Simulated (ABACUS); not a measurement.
# YN (F-43m) in ABACUS: single point with PBE+U

Aim: the single point of YN with PBE+U.

Everything below comes from runs of ABACUS 3.10.1. Logs are shortened: lines on timing, memory, paths and dates and some standing lists are left out, and cuts for length are marked.

## (1) Starting point

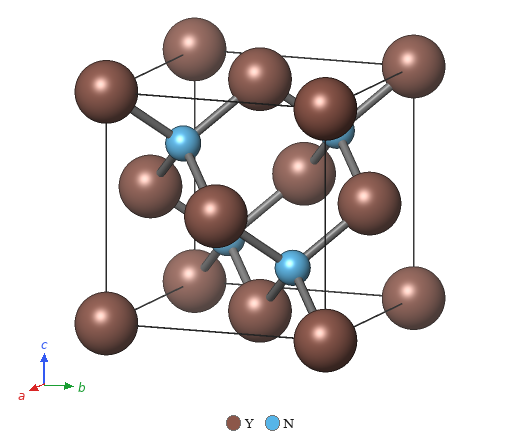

The structure, seen slightly off an axis (yttrium brown, nitrogen blue).

The cell comes from a database or a generator and needn't be the stable form of this composition.

## (2) Single point, PBE+U

INPUT reads:

```
INPUT_PARAMETERS
suffix              YN
calculation         scf
basis_type          lcao
pseudo_dir          ./
orbital_dir         ./
latname             fcc
symmetry            -1
dft_functional      pbe
ecutwfc             100
pseudo_rcut         7
nspin               1
nbands              12
ks_solver           genelpa
smearing_method     fd
smearing_sigma      0.00367493
scf_thr             1e-06
scf_nmax            120
mixing_type         broyden
mixing_beta         0.2
cal_force           1
cal_stress          1
dft_plus_u          1
orbital_corr        2 -1
hubbard_u           8 0
mixing_restart      0.0005
mixing_dmr          1
out_mul             1
out_chg             1
```

STRU reads:

```
ATOMIC_SPECIES
Y 88.9058 Y.upf
N 14.0070 N.upf

NUMERICAL_ORBITAL
Y_confined-atom_8au_3s2p2d1f.orb
N_confined-atom_6au_2s2p1d.orb

LATTICE_CONSTANT
10.0079630999

ATOMIC_POSITIONS
Direct

Y
0.0
1
0.0000000000 0.0000000000 0.0000000000 1 1 1

N
0.0
1
0.7500000000 0.7500000000 0.7500000000 1 1 1
```

KPT reads:

```
K_POINTS
0
Gamma
4 4 4 0 0 0
```

Potentials or basis: PseudoDojo NC SR 0.4.1 PBE standard, DZP LCAO (the cutoffs set its grid).

On the command line:

```bash
$ OMP_NUM_THREADS=1 mpirun -np 4 abacus > log
```

running log:

```text
ABACUS v3.10.1

               Atomic-orbital Based Ab-initio Computation at UStc

 ------------------------------------------------------------------------------------

 READING GENERAL INFORMATION
                           global_out_dir = OUT.YN/
                           global_in_card = INPUT
                               pseudo_dir = ./
                              orbital_dir = ./
                                    DSIZE = 4
                                    GSIZE = 1

 READING UNITCELL INFORMATION
                                    ntype = 2
                  lattice constant (Bohr) = 10.008
              lattice constant (Angstrom) = 5.29598

 READING ATOM TYPE 1
                               atom label = Y
                      L=0, number of zeta = 3
                      L=1, number of zeta = 2
                      L=2, number of zeta = 2
                      L=3, number of zeta = 1
             number of atom for this type = 1

 READING ATOM TYPE 2
                               atom label = N
                      L=0, number of zeta = 2
                      L=1, number of zeta = 2
                      L=2, number of zeta = 1
             number of atom for this type = 1

                        TOTAL ATOM NUMBER = 2
DIRECT COORDINATES
    atom                   x                   y                   z     mag                  vx                  vy                  vz
taud_Y1            0.0000000000        0.0000000000        0.0000000000  0.0000        0.0000000000        0.0000000000        0.0000000000
taud_N1            0.7500000000        0.7500000000        0.7500000000  0.0000        0.0000000000        0.0000000000        0.0000000000

                          Volume (Bohr^3) = 250.598
                             Volume (A^3) = 37.1347

 Lattice vectors: (Cartesian coordinate: in unit of a_0)
                 -0.5                  +0                +0.5
                   +0                +0.5                +0.5
                 -0.5                +0.5                  +0
 Reciprocal vectors: (Cartesian coordinate: in unit of 2 pi/a_0)
                   -1                  -1                  +1
                   +1                  +1                  +1
                   -1                  +1                  -1
 The esolver type has been set to : ksdft_lcao

                PAO radial cut off (Bohr) = 7

 Read in pseudopotential file is Y.upf
                     pseudopotential type = NC
          exchange-correlation functional = PBE
                 nonlocal core correction = 1
                        valence electrons = 11
                                     lmax = 2
                           number of zeta = 4
                     number of projectors = 6
                           L of projector = 0
[... 5 lines left out ...]
                PAO radial cut off (Bohr) = 7

 Read in pseudopotential file is N.upf
                     pseudopotential type = NC
          exchange-correlation functional = PBE
                 nonlocal core correction = 1
                        valence electrons = 5
                                     lmax = 1
                           number of zeta = 2
                     number of projectors = 4
                           L of projector = 0
                           L of projector = 0
                           L of projector = 1
                           L of projector = 1
     initial pseudo atomic orbital number = 14

 SETUP THE ELECTRONS NUMBER
             electron number of element Y = 11
       total electron number of element Y = 11
             electron number of element N = 5
       total electron number of element N = 5
            AUTOSET number of electrons:  = 16
                           occupied bands = 8
                                   NLOCAL = 39
                                   NBANDS = 12
                                   NBANDS = 12
                                   NLOCAL = 39

%%%%%%%%%%%%%%%%%%%%%%%%%%%%%%%%%%%%%%%%%%%%%%%%%%%%%%%%%%%%%%%%%%%%%%%%%%%%%%%%%%%%%%%%%%%%%%%%%%%%%%%%%%
 Warning: the number of valence electrons in pseudopotential > 3 for Y: [Kr] 4d1 5s2
 Pseudopotentials with additional electrons can yield (more) accurate outcomes, but may be less efficient.
 If you're confident that your chosen pseudopotential is appropriate, you can safely ignore this warning.
%%%%%%%%%%%%%%%%%%%%%%%%%%%%%%%%%%%%%%%%%%%%%%%%%%%%%%%%%%%%%%%%%%%%%%%%%%%%%%%%%%%%%%%%%%%%%%%%%%%%%%%%%%

 SETUP THE PLANE WAVE BASIS
 energy cutoff for charge/potential (unit:Ry) = 400
            fft grid for charge/potential = [ 45, 45, 45 ]
                        fft grid division = [ 3, 3, 3 ]
        big fft grid for charge/potential = [ 15, 15, 15 ]
                                     nbxx = 900
                                     nrxx = 24300

 SETUP PLANE WAVES FOR CHARGE/POTENTIAL
                    number of plane waves = 33823
                         number of sticks = 1381

 PARALLEL PW FOR CHARGE/POTENTIAL
     PROC   COLUMNS(POT)             PW
        1            344           8455
        2            346           8456
        3            345           8456
        4            346           8456
 --------------- sum -------------------
        4           1381          33823
                            number of |g| = 336
                                  max |g| = 1012
                                  min |g| = 3

----------- Double Check Mixing Parameters Begin ------------
mixing_type: broyden
mixing_beta: 0.2
mixing_gg0: 1
mixing_gg0_min: 0.1
mixing_ndim: 8
----------- Double Check Mixing Parameters End ------------

 SETUP K-POINTS
                                    nspin = 1
                   Input type of k points = Monkhorst-Pack(Gamma)
                                   nkstot = 64
K-POINTS DIRECT COORDINATES
 KPOINTS    DIRECT_X    DIRECT_Y    DIRECT_Z  WEIGHT
       1  0.00000000  0.00000000  0.00000000  0.0156
       2  0.25000000  0.00000000  0.00000000  0.0156
       3  0.50000000  0.00000000  0.00000000  0.0156
       4  0.75000000  0.00000000  0.00000000  0.0156
       5  0.00000000  0.25000000  0.00000000  0.0156
       6  0.25000000  0.25000000  0.00000000  0.0156
[... 22 lines left out ...]
      29  0.00000000  0.75000000  0.25000000  0.0156
      30  0.25000000  0.75000000  0.25000000  0.0156
[... 34 further k points ...]

           k-point number in this process = 64
       minimum distributed K point number = 64

[... K-POINTS CARTESIAN COORDINATES: 64 rows ...]

[... K-POINTS DIRECT COORDINATES: 64 rows ...]

 SETUP PLANE WAVES FOR WAVE FUNCTIONS
     energy cutoff for wavefunc (unit:Ry) = 100
              fft grid for wave functions = [ 45, 45, 45 ]
                    number of plane waves = 5577
                         number of sticks = 421

 PARALLEL PW FOR WAVE FUNCTIONS
     PROC   COLUMNS(POT)             PW
        1            105           1394
        2            105           1394
        3            106           1395
        4            105           1394
 --------------- sum -------------------
        4            421           5577

 SET NONLOCAL PSEUDOPOTENTIAL PROJECTORS
 SET NONLOCAL PSEUDOPOTENTIAL PROJECTORS
 max number of nonlocal projetors among all species is 6

 -------------------------------------------
 SELF-CONSISTENT
 -------------------------------------------

 SETUP SEARCHING RADIUS FOR PROGRAM TO SEARCH ADJACENT ATOMS
                  longest orb rcut (Bohr) = 8
   longest nonlocal projector rcut (Bohr) = 1.62
                     search radius (Bohr) = 19.2
              searching radius is (Bohr)) = 19.2
         searching radius unit is (Bohr)) = 10
                         PeriodicBoundary = 1
                        Radius(unit:lat0) = 1.92
                                   glayer = [ 5, 5, 5 ]
                             glayer_minus = [ 4, 4, 4 ]

Find the coordinate range of the input atom(unit:lat0).
                                  min_tau = [ -4.75, -4, -4 ]
                                  max_tau = [ 4, 4.75, 4.75 ]
                                BoxNumber = [ 9, 9, 9 ]

 SETUP EXTENDED REAL SPACE GRID FOR GRID INTEGRATION
                          real space grid = [ 45, 45, 45 ]
                 big cell numbers in grid = [ 15, 15, 15 ]
             meshcell numbers in big cell = [ 3, 3, 3 ]
                        extended fft grid = [ 21, 21, 21 ]
                dimension of extened grid = [ 58, 58, 58 ]
                            UnitCellTotal = 125
              Atom number in sub-FFT-grid = 2
    Local orbitals number in sub-FFT-grid = 39
                                ParaV.nnr = 28422
                                 init_chg = atomic

 LCAO ALGORITHM --------------- ION=   1  ELEC=   1--------------------------------
//=========================L(S)DA+U===========================//
atom_type=0  L=2  chi=0    U=8eV
Local occupation matrices
atoms  0
L  2
zeta  0
eigenvalues  0
  0.00000000  0.00000000  0.00000000  0.00000000  0.00000000  0.00000000
//=======================================================//
[... 261 lines left out ...]
 Density error is 0.000000398864
----------------------------------------------------------
     Energy           Rydberg                 eV
----------------------------------------------------------
 E_KohnSham     -102.3765539616      -1392.9044754829
 E_KS(sigma->0) -102.3765539606      -1392.9044754680
 E_Harris       -102.3765542450      -1392.9044793388
 E_band         -7.2688606131        -98.8979223056
 E_one_elec     -22.8358212037       -310.6972868790
 E_Hartree      18.2421431070        248.1970899861
 E_xc           -22.0921378839       -300.5789562231
 E_Ewald        -75.7000012851       -1029.9513560847
 E_entropy(-TS) -0.0000000022        -0.0000000297
 E_descf        0.0000000000         0.0000000000
 E_exx          0.0000000000         0.0000000000
 E_Fermi        0.7165415960         9.7490485590
----------------------------------------------------------

 charge density convergence is achieved
 final etot is -1392.90447548285 eV
 EFERMI = 9.74904855903 eV

 STATE ENERGY(eV) AND OCCUPATIONS    NSPIN == 1
 1/64 kpoint (Cartesian) = 0.00000 0.00000 0.00000 (1067 pws)
       1     -32.695747       0.031250
       2     -12.500365       0.031250
       3     -12.500365       0.031250
       4     -12.500365       0.031250
       5      -2.964214       0.031250
       6       7.776566       0.031250
       7       7.776566       0.031250
       8       7.776566       0.031250
       9      10.467794       0.000000
      10      16.072748       0.000000
      11      16.072748       0.000000
      12      18.224678       0.000000
[... 57 lines left out ...]
 6/64 kpoint (Cartesian) = 0.00000 0.00000 0.50000 (1046 pws)
       1     -32.665740       0.031250
       2     -12.797369       0.031250
       3     -12.587511       0.031250
       4     -12.587511       0.031250
       5      -2.398598       0.031250
       6       6.637245       0.031250
       7       8.271666       0.031250
       8       8.271666       0.031250
       9      12.493271       0.000000
      10      13.930595       0.000000
      11      16.903832       0.000000
      12      18.741463       0.000000

[... levels at 58 further k points ...]

 correction force for each atom along direction 1 is 0.000000
 correction force for each atom along direction 2 is 0.000000
 correction force for each atom along direction 3 is 0.000000
------------------------------------------------------------------------------------------
 TOTAL-FORCE (eV/Angstrom)
------------------------------------------------------------------------------------------
                        Y1         0.0000000000         0.0000000000         0.0000000000
                        N1         0.0000000000         0.0000000000         0.0000000000
------------------------------------------------------------------------------------------

----------------------------------------------------------------
 TOTAL-STRESS (KBAR)
----------------------------------------------------------------
       110.4640247476         0.0000000000         0.0000000000
         0.0000000000       110.4640247475        -0.0000000000
         0.0000000000        -0.0000000000       110.4640247474
----------------------------------------------------------------
 TOTAL-PRESSURE: 110.464025 KBAR

 --------------------------------------------
 !FINAL_ETOT_IS -1392.9044754828548776 eV
 --------------------------------------------
```

It took 9.4 s on 4 MPI ranks of Intel Xeon Platinum 8488C (Sapphire Rapids), shared host; peak memory 0.44 GiB.

Results:

- Free energy: -1392.9045 eV
- Pressure: 11.0 GPa
- Band gap on the k mesh: 1.56 eV, indirect (least direct gap 2.39 eV)
- Mulliken charges: Y +0.97; N -0.97 e

Eigenvalues of the final occupation matrices:
| site | spin | trace | eigenvalues |
| --- | --- | --- | --- |
| atom 1 Y | 1 | 0.27 | 0.03 0.03 0.07 0.07 0.07 |

Caveat: the k mesh is coarse (spacing up to 0.51 Å⁻¹), so the values aren't converged; the atomic orbitals were generated for these runs and aren't a published set; Mulliken charges move with the basis; the basis of atomic orbitals isn't converged, which shifts pressures, moduli and gaps. A k mesh can miss the band edges.
